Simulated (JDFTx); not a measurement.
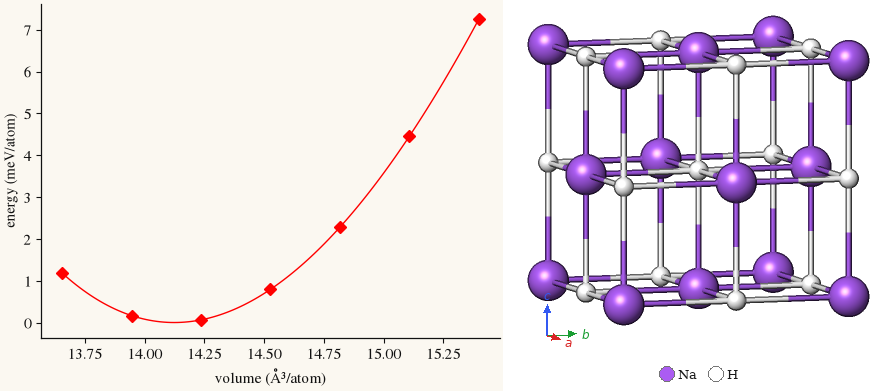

The plot gives the computed energy against volume for NaH, space group Fm-3m (No. 225). The conventional cell is drawn beside the plot.

Structure:
```yaml
crystal:
  lattice:
    - [0.00000, 2.44000, 2.44000]
    - [2.44000, 0.00000, 2.44000]
    - [2.44000, 2.44000, 0.00000]
  atoms:
    - { symbol: Na, position: [0.00000, 0.00000, 0.00000] }
    - { symbol: H, position: [0.50000, 0.50000, 0.50000] }
```

How it was computed, with JDFTx 1.7.0 (patched build): plane-wave DFT, no spin polarisation; energies at scaled volumes of the given cell, shape and fractions fixed, counted from the fit's minimum, third-order Birch-Murnaghan fit. Level: PBE.

| setting | value |
| --- | --- |
| k mesh | 9×9×9 |
| occupations | Fermi–Dirac |
| smearing width | 0.05 eV |
| potentials | PseudoDojo SR PBE 0.5 standard |
| wave cutoff | 1197 eV |
| density cutoff | 9578 eV |

This calculation gives: equilibrium volume 14.12 Å³/atom and bulk modulus 23.1 GPa.

Now Na is replaced by Cs on all its sites, which gives CsH in the same structure. The second calculation uses wave cutoff 979.61 eV and k mesh 7×7×7. Predict the effect.

The equilibrium volume rises from 14.12 to 33.26 Å³/atom (+136 %) and the bulk modulus falls from 23.1 to 9.1 GPa (−61 %).

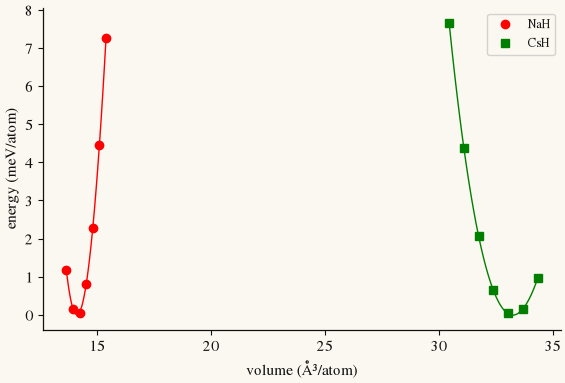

The two results together.

V0 and the bulk modulus come from third-order Birch–Murnaghan fits.
